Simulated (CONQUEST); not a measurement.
## CaCl2: 7 runs along one coordinate

System: CaCl2 (Pnnm, 6 atoms in the cell).
Method: Kohn-Sham DFT of a periodic cell, PBE, PseudoDojo NC PBE, no spin polarisation (CONQUEST 1.3).

The 7 runs differ only in the geometry, by an even scaling of the cell at fixed fractional positions. The structure derives from an entry of the Crystallography Open Database.

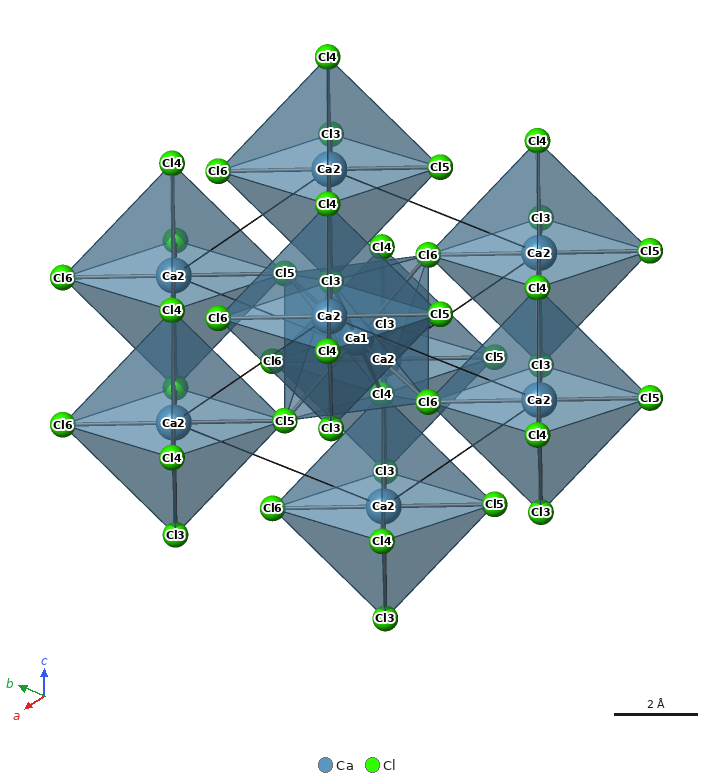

Figure 1. The structure of run 4 (polyhedral view of the cell of the calculation, set on other vectors, seen at an oblique angle; polyhedra are completed across the faces of the cell; atoms are numbered from 1 in the order of the input).

**Input of run 4**
```
IO.Title CaCl2
IO.Coordinates coords.dat
IO.FractionalAtomicCoords T
IO.Iprint 2
IO.Iprint_init 1
General.NumberOfSpecies 2
General.PseudopotentialType hamann
AtomMove.TypeOfRun static
AtomMove.FullStress T
Grid.PointsAlongX 40
Grid.PointsAlongY 60
Grid.PointsAlongZ 60
DM.SolutionMethod diagon
Diag.MPMesh T
Diag.GammaCentred T
Diag.MPMeshX 6
Diag.MPMeshY 5
Diag.MPMeshZ 4
Diag.kT 0.00183747
minE.SCTolerance 1e-6
SC.MaxIters 100
IO.AtomChargeOutput T
%block ChemicalSpeciesLabel
1 40.080 Ca
2 35.450 Cl
%endblock
```

Command:
```bash
OMP_NUM_THREADS=1 Conquest
```

Lattice vectors (Å) and fractional positions of run 4:
```
   4.200000    0.000000    0.000000
   0.000000    6.240000    0.000000
   0.000000    0.000000    6.430000
Ca  0.500000  0.500000  0.500000
Ca  0.000000  0.000000  0.000000
Cl  0.500000  0.225000  0.825000
Cl  0.500000  0.775000  0.175000
Cl  0.000000  0.725000  0.675000
Cl  0.000000  0.275000  0.325000
```

Run 3 has the same physical settings and fractional positions; its lattice vectors (Å) are:
```
   4.171811    0.000000    0.000000
   0.000000    6.198120    0.000000
   0.000000    0.000000    6.386844
```

**Results, with one run withheld**

```tsv
run	volume per atom (Å³)	free energy per atom, from the lowest run given (meV)	pressure (GPa)	gap on the mesh (eV)
1	26.401	24.68	3.60	5.24
2	26.963	13.86	2.61	5.23
3	27.525	?	?	?
4	28.086	1.86	0.89	5.20
5	28.648	0.00	0.20	5.18
6	29.210	0.51	−0.48	5.16
7	29.771	3.20	−1.05	5.14
```

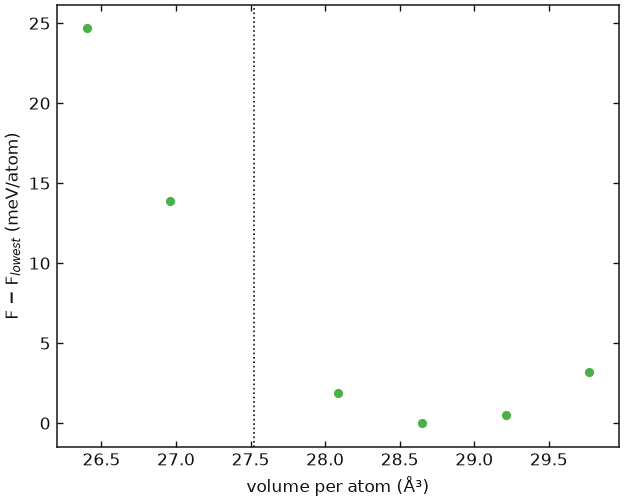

Figure 2. Free energy per atom of the runs given; the dotted line marks run 3.

Estimate the energy of run 3 from the others.

A cubic polynomial in V^(−2/3) (the Birch–Murnaghan form), fitted to the 6 runs given, misses them by at most 0.01 meV per atom. With x = V^(−2/3) − 0.10810 Å⁻², it reads F = 1.5857 + 2022.1 x + 6.1307e+05 x² + 1.5327e+06 x³ (meV per atom). At run 3 it gives 6.37 meV per atom, and the run itself gives 6.34. The slope of the fit gives a pressure −dF/dV of 1.70 GPa there, and the run prints 1.70 GPa. The fit has its minimum at 28.796 Å³ per atom, where V d²F/dV² gives 33.9 GPa. Cell shape and fractional positions are held, so this is the stiffness under even scaling; the relaxed bulk modulus wasn't computed. The gap on the mesh goes, without turning, from 5.24 eV in run 1 to 5.14 eV in run 7; run 3 has 5.21 eV. These are gaps of this functional on this mesh, which can miss the band edges; they aren't the measured gap.

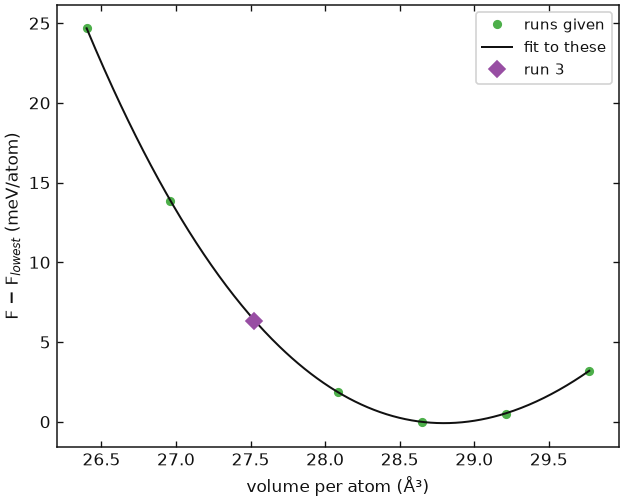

Figure 3. The fit and the withheld run.

**Some lines of the output (run 3)**
```
[...]
      Using Fermi-Dirac smearing
          DFT Total Energy                 :      -143.496532850875155 Ha
          DFT Total Energy                 :      -143.505594259586474 Ha
          DFT Total Energy                 :      -143.505753171473145 Ha
          DFT Total Energy                 :      -143.505782001533476 Ha
          DFT Total Energy                 :      -143.505782342359424 Ha
          DFT Total Energy                 :      -143.505782355820003 Ha
      |* DFT total energy        =      -143.505782355820003 Ha
    force: Average pressure:      1.69631764 GPa
```

Notes: With a small basis of atomic orbitals these values can differ much from converged plane-wave results.

Run times: 7 timed runs behind this (PBE equation of state) needed 76 to 99 s of wall time each (median 81 s), on one thread of Intel Xeon Platinum 8259CL (Skylake/Cascade Lake). The hosts were shared with other jobs, which can slow a run.
